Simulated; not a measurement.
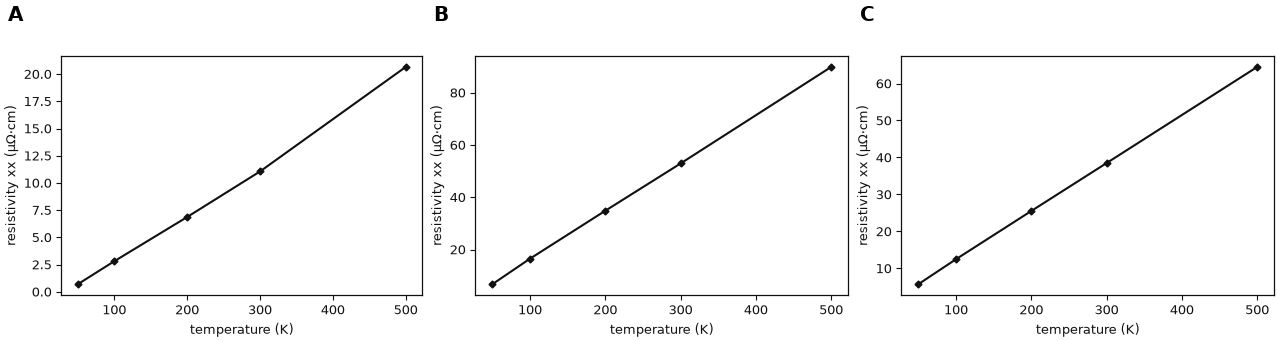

Each panel shows the resistivity xx against temperature for one of these solids: HfH₂, I4/mmm (No. 139), 8.7 Å³/atom; LaHg₂, P6/mmm (No. 191), 26.9 Å³/atom; TlBi₂, P6/mmm (No. 191), 32.5 Å³/atom.

Computed with an electronic-structure code: plane-wave density functional theory, PAW datasets, Methfessel-Paxton smearing 0.2 eV: resistivity and Hall coefficient from the Boltzmann equation with scattering by harmonic phonons alone, displaced supercell. Level: PBE, no spin polarisation.

### Match the panels to the solids.

A is HfH₂ (resistivity xx from 0.7 μΩ·cm to 20.7 μΩ·cm); B is LaHg₂ (resistivity xx from 6.7 μΩ·cm to 89.8 μΩ·cm); C is TlBi₂ (resistivity xx from 5.7 μΩ·cm to 64.5 μΩ·cm).

For HfH₂, limits of the calculation: no spin-orbit coupling, which matters for these elements; not converged in the fine mesh; small supercell, couplings not converged in it.

For LaHg₂, limits of the calculation: no spin-orbit coupling, which matters for these elements; not converged in the fine mesh; small supercell, couplings not converged in it.

For TlBi₂, limits of the calculation: no spin-orbit coupling, which matters for these elements; not converged in the fine mesh; small supercell, couplings not converged in it.

Run times: 3 timed runs behind this (PBE phonon) needed 2.4 to 4.6 min of wall time each, on 8 threads of various Arm Neoverse and Intel Xeon processors. Launch command: `dft run input.yaml --threads 8 --pin off --max-ram 15360MiB --backend cpu --events-out ev --progress --plain --runs-dir out`. The hosts were shared, so the times are rough. The program was a development build.
